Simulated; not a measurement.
System: Li₂PdO₂, space group Immm (No. 71).

Starting cell:
```cif
data_structure
_symmetry_space_group_name_H-M 'P 1'
_symmetry_Int_Tables_number 1
_cell_length_a 5.2298
_cell_length_b 5.2298
_cell_length_c 5.2298
_cell_angle_alpha 146.369
_cell_angle_beta 137.505
_cell_angle_gamma 55.252
_cell_volume 53.14
loop_
_atom_site_label
_atom_site_type_symbol
_atom_site_fract_x
_atom_site_fract_y
_atom_site_fract_z
_atom_site_occupancy
Li1 Li 0.30142 0.30142 0.00000 1
Li2 Li 0.69858 0.69858 0.00000 1
Pd1 Pd 0.00000 0.00000 0.00000 1
O1 O 0.15029 0.65029 0.50000 1
O2 O 0.84971 0.34971 0.50000 1
```

Input of one of the runs behind the figure:
```
crystal:
  lattice:
    - [-1.5125277638, 1.8946050029, 4.6436490147]
    - [1.5125277638, -1.8946050029, 4.6436490147]
    - [1.5125277638, 1.8946050029, -4.6436490147]
  atoms:
    - { symbol: Li, position: [0.300958346, 0.300958346, 0.0] }
    - { symbol: Li, position: [0.699041654, 0.699041654, 0.0] }
    - { symbol: Pd, position: [0.0, 0.0, 0.0] }
    - { symbol: O, position: [0.1501015911, 0.6501015911, 0.5] }
    - { symbol: O, position: [0.8498984089, 0.3498984089, 0.5] }
basis:
  ecutwfc: 420
kpoints:
  mp_grid: { grid: [12, 12, 12] }
hamiltonian:
  xc: pbe
scf:
  occupations: { method: gaussian, width: 0.02 }
output:
  forces: true
  stress: true
  eigenvalues: true
relax:
  adjacent_minimum: "off"
  f_tol: 0.005
  max_steps: 80
  cell: { stress_tol: 0.05 }
```

Command:
```bash
dft run input.yaml --threads 1 --pin off --max-ram 2560MiB --backend cpu --events-out ev --progress --plain --runs-dir out
```

How it was computed, with an electronic-structure code: third-order Birch-Murnaghan fit to density functional energies at scaled volumes of the given relaxed cell, shape and atoms relaxed at each volume (as far as symmetry leaves them free); energies count from the fitted minimum; plane waves with PAW datasets, Γ-centred k mesh. Level: PBE, no spin polarisation.

- wave cutoff: 420 eV
- k mesh: 12×12×12
- occupations: Gaussian
- smearing width: 0.02 eV

What does the calculation give for the energy above the minimum against volume? The volume takes the values 9.353, 9.672, 9.991, 10.310, 10.629, 10.948, 11.267, 11.692 Å³/atom.

A third-order Birch–Murnaghan fit gives V0 = 10.63 Å³/atom, B0 = 88.4 GPa and B′ = 4.5. The energy above the minimum is 53.6 meV/atom at volume 9.353 Å³/atom and 24.5 meV/atom at 11.692 Å³/atom; the lowest computed point is at volume 10.629 Å³/atom (0.0 meV/atom).

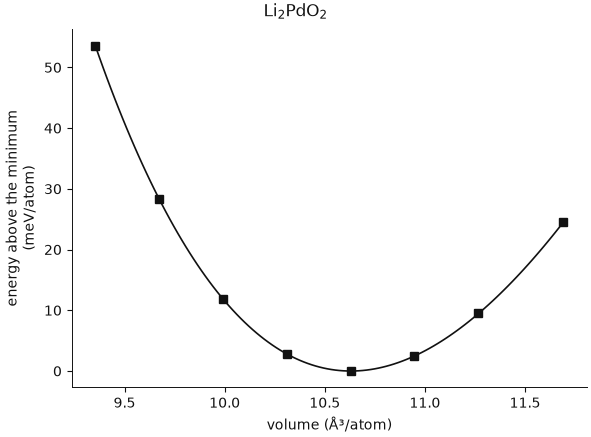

Wall time of the runs with 5 atoms in the input, where recorded: PBE cell relaxation, 59 s; PBE fixed-volume relaxation (7 runs), 56 to 97 s each. They ran on one thread (processor not recorded). The times give a sense of scale, and aren't a controlled comparison. The program was a development build.
